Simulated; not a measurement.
**InP: density, localisation and related maps**

Input file:

```
crystal:
  lattice:
    - [4.2524025223, 0.0, 0.0]
    - [-2.1262012612, 3.6826886114, 0.0]
    - [0.0, 0.0, 6.981260861]
  atoms:
    - { symbol: In, position: [0.6321256045, 0.3333333333, 0.5002244452] }
    - { symbol: In, position: [0.3678743955, 0.6666666667, 0.0002244452] }
    - { symbol: P, position: [0.6976005005, 0.3333333333, 0.8747765548] }
    - { symbol: P, position: [0.3023994995, 0.6666666667, 0.3747765548] }
basis:
  ecutwfc: 420
kpoints:
  mp_grid: { grid: [9, 9, 4] }
hamiltonian:
  xc: pbesol
scf:
  occupations: { method: gaussian, width: 0.05 }
output:
  forces: true
  stress: true
  eigenvalues: true
  write_density: true
  write_potential: true
  elf: true
  volumetric_format: npy
```

Command:

```sh
dft run input.yaml --threads 1 --pin off --max-ram 2048MiB --backend cpu --events-out ev --progress --plain --runs-dir out
```

Below, planes, directions and counts refer to the conventional cell (a = 4.25 Å, b = 6.98 Å, c = 4.25 Å, α = 90.00°, β = 120.00°, γ = 90.00°).

Space group P2₁; a structure from a database of computed crystals, not necessarily the ambient phase; changed on purpose from its base cell (mode 4 frozen in at -0.143 Å, equal normal strain along x, y and z +0.0250); computed pressure about −4 GPa in this cell.

Method: DFT PBEsol, scalar-relativistic, plane waves, PAW.

Core electrons are frozen (PAW), and the valence fields are smoothed inside the atomic spheres.

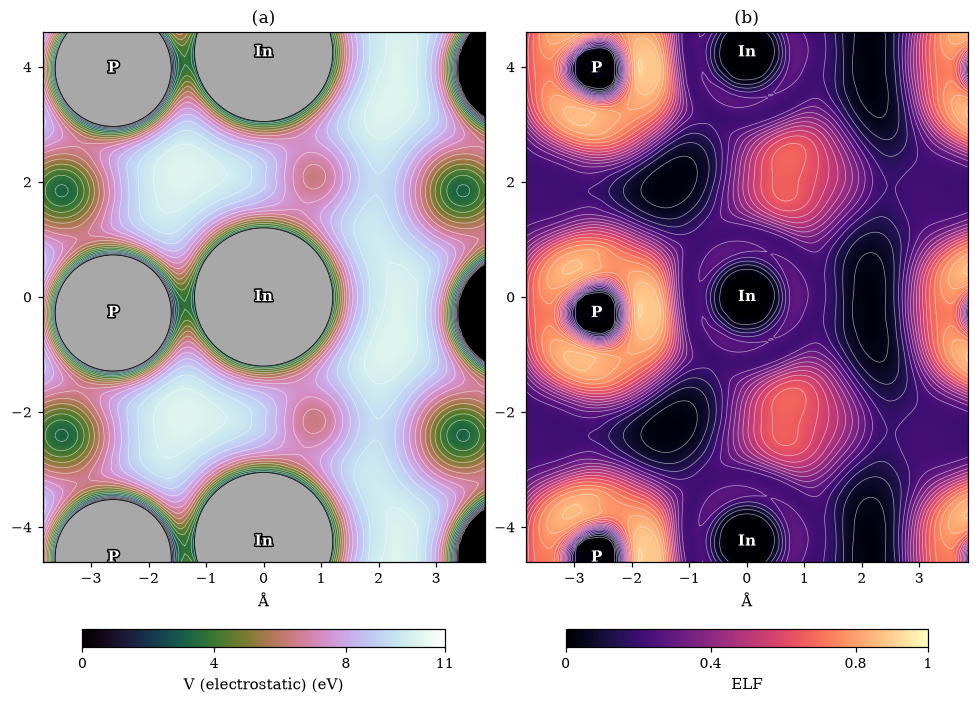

Figure 1. (a) electrostatic potential energy of an electron; (b) electron localisation function on the (100) plane of the conventional cell. Grey discs cover the atomic cores in the potential map.

Q: What do the fields say about this system?

A: Atoms in the plane: In and P.
Outside the cores the potential energy rises away from the atoms and is highest about 2.2 Å from the nearest atoms; its zero is arbitrary.

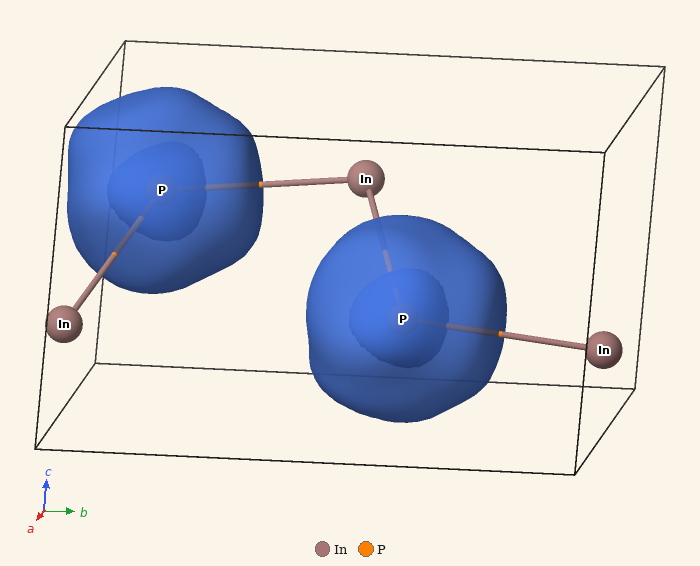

Figure 2. Isosurface of the ELF at 0.65 (blue), seen slightly off an axis. Only the valence region is drawn (cores and ρ < 0.01 e/Å³ removed). Sticks mark near contacts.

Q: What do the ELF domains correspond to?

A: The surface consists of two regions wrapped around P (the valence shell of each), counted in one cell of 4 atoms. Regions shared between cells count once.


In–P (2.59 Å): the ELF peaks at about 0.90 in the valence shell of P, 0.8 Å from its nucleus, and is about 0.55 at the midpoint.

Time and hardware: the PBEsol single point behind this (4 atoms in its input) needed 39 s of wall time on one thread of Arm Neoverse V1, with a peak memory of 0.48 GiB. The host was shared, so the time is rough. The program was a development build.
